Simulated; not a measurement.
Read the following structure.

```yaml
crystal:
  lattice:
    - [3.14598, 0.00000, 0.00000]
    - [-1.57299, 2.72450, 0.00000]
    - [0.00000, 0.00000, 33.55916]
  atoms:
    - { symbol: W, position: [0.66667, 0.33333, 0.40546] }
    - { symbol: W, position: [0.66667, 0.33333, 0.78361] }
    - { symbol: W, position: [0.33333, 0.66667, 0.21639] }
    - { symbol: W, position: [0.33333, 0.66667, 0.59454] }
    - { symbol: S, position: [0.66667, 0.33333, 0.16970] }
    - { symbol: S, position: [0.66667, 0.33333, 0.54783] }
    - { symbol: S, position: [0.33333, 0.66667, 0.35874] }
    - { symbol: S, position: [0.33333, 0.66667, 0.73689] }
    - { symbol: S, position: [0.66667, 0.33333, 0.26311] }
    - { symbol: S, position: [0.66667, 0.33333, 0.64126] }
    - { symbol: S, position: [0.33333, 0.66667, 0.45217] }
    - { symbol: S, position: [0.33333, 0.66667, 0.83030] }
```

> What crystal do these data define?

Composition: WS2. The cell comprises 4 formula units: 4 W, 8 S. W is coordinated by six S in a trigonal prismatic arrangement at 2.40 Å. S is coordinated by three W in a trigonal pyramidal arrangement at 2.40 Å. Some metal-metal contacts may not be counted. The contacts within bonding distance build WS2 layers parallel to (001).

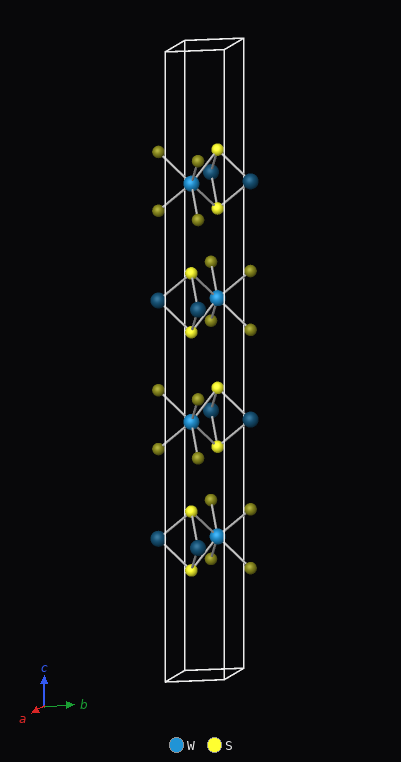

An orthographic ball-and-stick view of the structure, slightly off an axis. The edges of the simulation cell are marked. Atoms outside the box are added where they are bonded to one inside, in fainter colours.

It goes back to a structure listed in the Materials Project. It was relaxed at fixed volume with DFT PBEsol, scalar-relativistic, plane waves, PAW.

Timing: the PBEsol fixed-volume relaxation behind this (12 atoms in its input) took 85 s of wall time on 2 threads of Arm Neoverse V1, with a peak memory of 0.68 GiB. The command was `dft run input.yaml --threads 2 --pin off --max-ram 5120MiB --backend cpu --events-out ev --progress --plain --runs-dir out`. The host was shared, and the program was a development build.
